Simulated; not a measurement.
## Run report: Zn6HS6 (charge −1), nudged elastic band (part 2 of 2)

The same run, continued: Zn6HS6 (defect cell, 13 atoms in the cell, total charge −1); DFT PBE, scalar-relativistic, plane waves, PAW, no spin polarisation; cutoff 420 eV, 2×2×2 k-mesh, Gaussian smearing of 0.02 eV. The structure derives from a Materials Project entry. It belongs to a series of runs on one base structure; here: climbing-image band for the jump of H by 3.15 A.

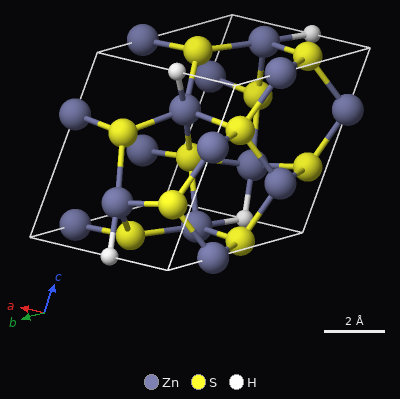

*The structure as given in the input (ball-and-stick view of the cell of the calculation, seen at an oblique angle). An atom can appear more than once, as a periodic image.*

Output, continued:
```
  k-point 0: bands = ["-7.4629", "-6.5345", "-6.3233", "-6.3233", "-6.2307", "-6.2307", "-0.7588", "-0.7013", "-0.6734", "-0.6734", "-0.6731", "-0.6222", "-0.6222", "-0.5516", "-0.5516", "-0.4720", "-0.3985", "-0.3985", "-0.3513", "-0.3513", "-0.3350", "-0.3254", "-0.3107", "-0.3107", "-0.2743", "-0.2743", "-0.2678", "-0.2645", "-0.1895", "-0.1895", "-0.1693", "-0.1658", "-0.1658", "-0.0793", "0.1151", "0.1151", "0.3899", "1.1595", "1.1595", "1.3353", "1.5867", "1.5868", "1.8605", "3.2955", "3.2955", "3.3889", "3.3988", "3.3989", "3.5061", "4.7845", "4.7845", "5.4640", "5.5745", "5.5745", "6.3694", "7.9859", "8.6518", "9.8908", "10.9001", "10.9341", "10.9341", "11.1434", "11.1435", "11.9796", "11.9797", "12.3513", "12.7432", "12.7433"]
  k-point 1: bands = ["-6.9831", "-6.9373", "-6.5225", "-6.2892", "-6.2856", "-6.1915", "-0.7690", "-0.7173", "-0.6745", "-0.6610", "-0.6556", "-0.6492", "-0.6094", "-0.5821", "-0.5790", "-0.5475", "-0.5101", "-0.4898", "-0.4600", "-0.4420", "-0.3753", "-0.3464", "-0.3397", "-0.3059", "-0.2919", "-0.2912", "-0.2859", "-0.2600", "-0.1989", "-0.1786", "-0.1625", "-0.1312", "-0.1175", "-0.0661", "0.0168", "0.0638", "0.6824", "0.9691", "1.0573", "1.5023", "2.3483", "2.5516", "2.5743", "2.7049", "2.9782", "3.4537", "3.4594", "3.8433", "3.9247", "4.6123", "4.6921", "4.8214", "4.8479", "4.9290", "6.6108", "9.3258", "9.3501", "9.6137", "9.8978", "10.0716", "10.1762", "10.9756", "11.1147", "11.1814", "11.8630", "11.9557", "12.2405", "12.5321"]
  k-point 2: bands = ["-6.9831", "-6.9373", "-6.5225", "-6.2892", "-6.2856", "-6.1915", "-0.7690", "-0.7173", "-0.6745", "-0.6609", "-0.6556", "-0.6492", "-0.6094", "-0.5821", "-0.5790", "-0.5475", "-0.5101", "-0.4898", "-0.4600", "-0.4420", "-0.3753", "-0.3464", "-0.3397", "-0.3059", "-0.2919", "-0.2912", "-0.2859", "-0.2600", "-0.1989", "-0.1786", "-0.1625", "-0.1312", "-0.1175", "-0.0661", "0.0168", "0.0638", "0.6824", "0.9691", "1.0573", "1.5023", "2.3483", "2.5516", "2.5742", "2.7049", "2.9782", "3.4537", "3.4594", "3.8433", "3.9247", "4.6123", "4.6921", "4.8214", "4.8479", "4.9291", "6.6108", "9.3258", "9.3501", "9.6137", "9.8978", "10.0716", "10.1762", "10.9756", "11.1147", "11.1814", "11.8630", "11.9557", "12.2405", "12.5321"]
  k-point 7: bands = ["-6.7357", "-6.6535", "-6.5946", "-6.5656", "-6.3845", "-6.3167", "-0.8150", "-0.7392", "-0.7110", "-0.6865", "-0.6802", "-0.6478", "-0.6264", "-0.6106", "-0.5964", "-0.5765", "-0.5618", "-0.5460", "-0.5295", "-0.4969", "-0.4685", "-0.4020", "-0.3394", "-0.3302", "-0.2905", "-0.2632", "-0.2569", "-0.2539", "-0.2276", "-0.1968", "-0.1955", "-0.1766", "-0.1310", "-0.1188", "-0.1068", "-0.0243", "0.5355", "0.8874", "1.8955", "2.0089", "2.0423", "2.1698", "3.5845", "3.7375", "3.7964", "3.8500", "3.9549", "3.9663", "3.9928", "4.0916", "4.1088", "4.1278", "4.2186", "4.6406", "6.4977", "8.6861", "9.5981", "9.7176", "9.7388", "10.2486", "10.2875", "10.7542", "10.8908", "10.9297", "11.4382", "11.6188", "12.1226", "12.3517"]
this run last wrote the band of iteration 6 to [file]
--- NEB band (7 images, 6 band iterations, 246 SCF iterations) ---
  forward barrier  = 0.949597 eV
  backward barrier = 0.949597 eV
  lagrangian_above_aufbau_ev (what the smearing adds, to first order; not taken off the barriers): saddle image +0.000000 eV, end points +0.000000 and +0.000000 eV
  climbing image's point = of an order that was not read
  energies are F+E_penalty+E_count in eV, relative to image 0
  image     s (Å)  Δ vs image 0  max|band force component| (eV/Å)
      0    0.0000      0.000000                                 —
      1    0.5058      0.189495                          1.112e-2
      2    1.0116      0.689647                          1.935e-2
  *   3    1.5173      0.949597                          1.649e-2
      4    2.1718      0.611217                          2.082e-2
      5    2.8263      0.190036                          9.277e-3
      6    3.4808      0.000000                                 —
  climbing-image geometry (image 3):
  cell:  # Å, volume = 242.0440 Å³
    - [0.0, 0.0, -6.3046430618]
    - [-1.0e-10, -6.6581192431, 0.0]
    - [-5.7661004059, 3.3290596216, 0.0]
  atoms:
    - { symbol: Zn, position: [1.0101296484946176, 0.2946923448854373, 0.2946890233845449] }
    - { symbol: Zn, position: [1.0101268711720968, 3.0560049781303e-6, 0.705310478293052] }
    - { symbol: Zn, position: [1.01012492516048, 0.7053140757621903, -4.0960232964527853e-7] }
    - { symbol: Zn, position: [0.48463124024964116, 0.31773231420953213, -2.121344723007152e-6] }
    - { symbol: Zn, position: [0.48463547102610727, -1.5250663170929268e-6, 0.31773597826739625] }
    - { symbol: Zn, position: [0.4846386244330233, 0.6822568975179601, 0.6822563037185188] }
    - { symbol: S, position: [0.6258318404351417, 0.3347898319556446, 0.33478894949369165] }
    - { symbol: S, position: [0.6258306856372022, -1.2480280383586617e-6, 0.6652067771396197] }
    - { symbol: S, position: [0.6258293733146212, 0.6652075157606414, -2.108512549669205e-6] }
    - { symbol: S, position: [0.11749409081877571, 0.3708763858694128, -6.818218448782093e-7] }
    - { symbol: S, position: [0.11749587249989663, 2.4389851568384913e-6, 0.37087173805072093] }
    - { symbol: S, position: [0.11749728136772845, 0.6291315567283773, 0.6291284128171238] }
    - { symbol: H, position: [0.22368620029066755, 8.427165025450942e-6, 2.114566779028369e-6] }
```

The last band as extended XYZ (Å, eV, eV/Å):
```
13
Lattice="0.0000 0.0000 -6.3046 -0.0000 -6.6581 0.0000 -5.7661 3.3291 0.0000" Properties=species:S:1:pos:R:3:forces:R:3 image=0 energy=-25343.59483
Zn   -1.9292   -1.1139   -6.2907    0.0006   0.0004   0.0000
Zn   -3.8369    2.2152   -6.2907   -0.0006   0.0003  -0.0001
Zn    0.0000   -4.4305   -6.2907    0.0000  -0.0006  -0.0001
Zn    0.0000   -1.8350   -3.1449    0.0000  -0.0013  -0.0020
Zn   -1.5892    0.9175   -3.1449   -0.0012   0.0005  -0.0020
Zn   -4.1767   -2.4114   -3.1450    0.0010   0.0006  -0.0020
S    -2.1340   -1.2321   -3.9889   -0.0001   0.0002   0.0003
S    -3.6321    2.0971   -3.9888   -0.0001  -0.0003   0.0003
S     0.0000   -4.1940   -3.9888    0.0002   0.0001   0.0003
S     0.0000   -2.2179   -0.7954    0.0000  -0.0010   0.0009
S    -1.9207    1.1089   -0.7955   -0.0009   0.0005   0.0009
S    -3.8454   -2.2202   -0.7955    0.0009   0.0005   0.0010
H     0.0000   -0.0001   -2.6577    0.0001   0.0001   0.0025
13
Lattice="0.0000 0.0000 -6.3046 -0.0000 -6.6581 0.0000 -5.7661 3.3291 0.0000" Properties=species:S:1:pos:R:3:forces:R:3 image=1 energy=-25343.40534
Zn   -1.8438   -1.0646   -6.3153   -0.1040  -0.0600   0.1154
Zn   -3.9223    2.2645   -6.3153    0.1039  -0.0600   0.1154
Zn    0.0000   -4.5291   -6.3152    0.0000   0.1200   0.1155
Zn    0.0000   -1.8647   -3.0952    0.0000   0.2155   0.0332
Zn   -1.6151    0.9325   -3.0954    0.1863  -0.1075   0.0330
Zn   -4.1508   -2.3965   -3.0954   -0.1860  -0.1074   0.0329
S    -2.0505   -1.1839   -3.9960   -0.1036  -0.0599   0.0257
S    -3.7155    2.1452   -3.9960    0.1035  -0.0598   0.0257
S     0.0000   -4.2904   -3.9959    0.0000   0.1194   0.0258
S     0.0000   -2.3068   -0.7811    0.0000   0.1403   0.0190
S    -1.9977    1.1533   -0.7811    0.1216  -0.0702   0.0190
S    -3.7685   -2.1758   -0.7811   -0.1216  -0.0702   0.0189
H    -0.0001   -0.0002   -2.2290   -0.0001  -0.0001  -0.5794
13
Lattice="0.0000 0.0000 -6.3046 -0.0000 -6.6581 0.0000 -5.7661 3.3291 0.0000" Properties=species:S:1:pos:R:3:forces:R:3 image=2 energy=-25342.90518
Zn   -1.7742   -1.0244   -6.3430   -0.1247  -0.0720   0.1412
Zn   -3.9919    2.3047   -6.3430    0.1247  -0.0720   0.1412
Zn    0.0000   -4.6094   -6.3430    0.0000   0.1440   0.1413
Zn    0.0000   -1.9993   -3.0707    0.0000   0.2303   0.0389
Zn   -1.7315    0.9997   -3.0708    0.1993  -0.1151   0.0388
Zn   -4.0345   -2.3293   -3.0708   -0.1992  -0.1150   0.0388
S    -1.9830   -1.1449   -3.9728   -0.0834  -0.0482   0.0173
S    -3.7831    2.1842   -3.9728    0.0834  -0.0481   0.0173
S     0.0000   -4.3683   -3.9728    0.0000   0.0963   0.0173
S     0.0000   -2.3869   -0.7588    0.0000   0.1545   0.0359
S    -2.0671    1.1934   -0.7588    0.1338  -0.0773   0.0359
S    -3.6990   -2.1357   -0.7588   -0.1338  -0.0773   0.0358
H     0.0000   -0.0001   -1.8307   -0.0001  -0.0001  -0.6998
13
Lattice="0.0000 0.0000 -6.3046 -0.0000 -6.6581 0.0000 -5.7661 3.3291 0.0000" Properties=species:S:1:pos:R:3:forces:R:3 image=3 energy=-25342.64523
Zn   -1.6992   -0.9811   -6.3685    0.0076   0.0044  -0.0010
Zn   -4.0669    2.3480   -6.3685   -0.0076   0.0044  -0.0010
Zn    0.0000   -4.6961   -6.3685    0.0000  -0.0087  -0.0010
Zn    0.0000   -2.1155   -3.0554    0.0000  -0.0053  -0.0166
Zn   -1.8321    1.0578   -3.0555   -0.0046   0.0026  -0.0166
Zn   -3.9340   -2.2713   -3.0555    0.0046   0.0026  -0.0166
S    -1.9304   -1.1145   -3.9456    0.0008   0.0004   0.0033
S    -3.8356    2.2145   -3.9456   -0.0008   0.0004   0.0033
S     0.0000   -4.4290   -3.9456    0.0000  -0.0009   0.0033
S     0.0000   -2.4693   -0.7408    0.0000   0.0088   0.0153
S    -2.1385    1.2346   -0.7408    0.0076  -0.0044   0.0153
S    -3.6276   -2.0944   -0.7408   -0.0076  -0.0044   0.0153
H     0.0000    0.0000   -1.4103    0.0000   0.0000  -0.0028
13
Lattice="0.0000 0.0000 -6.3046 -0.0000 -6.6581 0.0000 -5.7661 3.3291 0.0000" Properties=species:S:1:pos:R:3:forces:R:3 image=4 energy=-25342.98362
Zn   -1.6196   -0.9351   -6.3689    0.1011   0.0584  -0.0494
Zn   -4.1465    2.3940   -6.3688   -0.1011   0.0584  -0.0494
Zn    0.0000   -4.7880   -6.3688    0.0000  -0.1167  -0.0494
Zn    0.0000   -2.2124   -3.0643    0.0000  -0.1140  -0.0790
Zn   -1.9160    1.1062   -3.0643   -0.0987   0.0570  -0.0790
Zn   -3.8501   -2.2229   -3.0643    0.0987   0.0570  -0.0790
S    -1.8909   -1.0917   -3.9442    0.0479   0.0277  -0.0387
S    -3.8752    2.2373   -3.9442   -0.0479   0.0277  -0.0387
S     0.0000   -4.4747   -3.9441    0.0000  -0.0553  -0.0387
S     0.0000   -2.5499   -0.7604    0.0000  -0.0836  -0.0564
S    -2.2082    1.2749   -0.7604   -0.0724   0.0418  -0.0564
S    -3.5579   -2.0542   -0.7604    0.0725   0.0419  -0.0564
H     0.0000    0.0000   -0.8028    0.0000   0.0000   0.6705
13
Lattice="0.0000 0.0000 -6.3046 -0.0000 -6.6581 0.0000 -5.7661 3.3291 0.0000" Properties=species:S:1:pos:R:3:forces:R:3 image=5 energy=-25343.40480
Zn   -1.6120   -0.9307   -6.3325    0.0069   0.0040  -0.0079
Zn   -4.1541    2.3984   -6.3325   -0.0069   0.0040  -0.0079
Zn    0.0000   -4.7968   -6.3325    0.0000  -0.0080  -0.0079
Zn    0.0000   -2.2537   -3.0984    0.0000  -0.0337  -0.0666
Zn   -1.9518    1.1269   -3.0984   -0.0292   0.0168  -0.0666
Zn   -3.8143   -2.2022   -3.0984    0.0292   0.0168  -0.0666
S    -1.8853   -1.0885   -3.9484    0.0047   0.0027  -0.0301
S    -3.8808    2.2406   -3.9484   -0.0047   0.0027  -0.0301
S     0.0000   -4.4812   -3.9484    0.0000  -0.0054  -0.0301
S     0.0000   -2.5410   -0.8021    0.0000   0.0114  -0.0542
S    -2.2005    1.2705   -0.8021    0.0099  -0.0057  -0.0541
S    -3.5656   -2.0586   -0.8021   -0.0098  -0.0057  -0.0542
H     0.0000    0.0000   -0.1462   -0.0001   0.0000   0.4765
13
Lattice="0.0000 0.0000 -6.3046 -0.0000 -6.6581 0.0000 -5.7661 3.3291 0.0000" Properties=species:S:1:pos:R:3:forces:R:3 image=6 energy=-25343.59483
Zn   -1.5891   -0.9175   -6.2972   -0.0011  -0.0007  -0.0020
Zn   -4.1767    2.4114   -6.2973    0.0010  -0.0005  -0.0020
Zn    0.0000   -4.8230   -6.2972   -0.0002   0.0013  -0.0020
Zn    0.0000   -2.2277   -3.1384   -0.0001   0.0007  -0.0001
Zn   -1.9293    1.1138   -3.1384    0.0006  -0.0003   0.0000
Zn   -3.8369   -2.2152   -3.1384   -0.0006  -0.0003  -0.0001
S    -1.9208   -1.1090   -3.9478   -0.0008  -0.0005   0.0009
S    -3.8454    2.2201   -3.9478    0.0009  -0.0005   0.0010
S     0.0000   -4.4403   -3.9478    0.0000   0.0010   0.0009
S     0.0001   -2.4641   -0.8365   -0.0003  -0.0001   0.0003
S    -2.1340    1.2320   -0.8366    0.0001   0.0002   0.0003
S    -3.6321   -2.0970   -0.8365    0.0002  -0.0001   0.0003
H    -0.0001    0.0000    0.4946    0.0002   0.0000   0.0025
```

This output came from the following input.

The input:
```yaml
crystal:
  lattice:
    - [0.0, 0.0, -6.3046430618]
    - [-1.0e-10, -6.6581192431, 0.0]
    - [-5.7661004059, 3.3290596216, 0.0]
  atoms:
    - { symbol: Zn, position: [0.9977954067, 0.3345890105, 0.3345835632] }
    - { symbol: Zn, position: [0.9977894964, 1.799e-06, 0.6654194394] }
    - { symbol: Zn, position: [0.9977850911, 0.6654279233, 1.6017e-06] }
    - { symbol: Zn, position: [0.4988175037, 0.2755993635, -7.1998e-06] }
    - { symbol: Zn, position: [0.49882529, -1.799e-06, 0.2756148593] }
    - { symbol: Zn, position: [0.498833826, 0.7243602117, 0.7243615977] }
    - { symbol: S, position: [0.6326880212, 0.3700918799, 0.3700854592] }
    - { symbol: S, position: [0.6326824514, -1.20696e-05, 0.6299019453] }
    - { symbol: S, position: [0.6326782218, 0.6299111489, 5.75e-08] }
    - { symbol: S, position: [0.126166174, 0.333114908, -5.75e-08] }
    - { symbol: S, position: [0.1261703485, 6.3714e-06, 0.3331100938] }
    - { symbol: S, position: [0.1261764194, 0.6668980436, 0.6668950988] }
    - { symbol: H, position: [0.4215438747, 1.08929e-05, 4.7662e-06] }
total_charge: -1
basis:
  ecutwfc: 420
  xc_grid: 2
kpoints:
  mp_grid: { grid: [2, 2, 2], shift: [0.0, 0.0, 0.0] }
hamiltonian:
  xc: pbe
scf:
  occupations: { method: gaussian, width: 0.02 }
output:
  forces: true
neb:
  images: 5
  f_tol: 0.05
  max_iterations: 70
  order_check: false
  final_atoms:
    - { symbol: Zn, position: [0.9988175037, 0.2756065633, 0.2755993635] }
    - { symbol: Zn, position: [0.998833826, -1.386e-06, 0.7243602117] }
    - { symbol: Zn, position: [0.99882529, 0.7243833417, -1.799e-06] }
    - { symbol: Zn, position: [0.4977894964, 0.3345823596, 1.799e-06] }
    - { symbol: Zn, position: [0.4977954067, 5.4473e-06, 0.3345890105] }
    - { symbol: Zn, position: [0.4977850911, 0.6654263216, 0.6654279233] }
    - { symbol: S, position: [0.626166174, 0.3331149656, 0.333114908] }
    - { symbol: S, position: [0.6261764194, 2.9448e-06, 0.6668980436] }
    - { symbol: S, position: [0.6261703485, 0.6668962776, 6.3714e-06] }
    - { symbol: S, position: [0.1326824514, 0.3700859851, -1.20696e-05] }
    - { symbol: S, position: [0.1326880212, 6.4207e-06, 0.3700918799] }
    - { symbol: S, position: [0.1326782218, 0.6299110914, 0.6299111489] }
    - { symbol: H, position: [-0.0784561253, 6.1267e-06, 1.08929e-05] }
```

Launch command:
```bash
dft run input.yaml --threads 4 --pin off --max-ram 8192MiB --backend cpu --events-out ev --progress --plain --runs-dir out
```

Key numbers:

```json
{"quantity": "outcome", "value": "converged"}
{"quantity": "highest image above the start", "value": "0.950 eV"}
{"quantity": "highest image above the end", "value": "0.950 eV"}
{"quantity": "electrons treated", "value": "110"}
{"quantity": "hardware", "value": "4 threads of Intel Xeon @ 2.50GHz (Skylake/Cascade Lake), 189 GiB of memory available, shared host"}
{"quantity": "wall time", "value": "2.9 min (CPU time 6.9 min)"}
{"quantity": "peak memory", "value": "1.3 GiB"}
```

Remarks:

The cell is charged and computed with a neutralising background, so its energy and pressure depend on the cell and aren't those of a real crystal. The order of the saddle point was not checked.
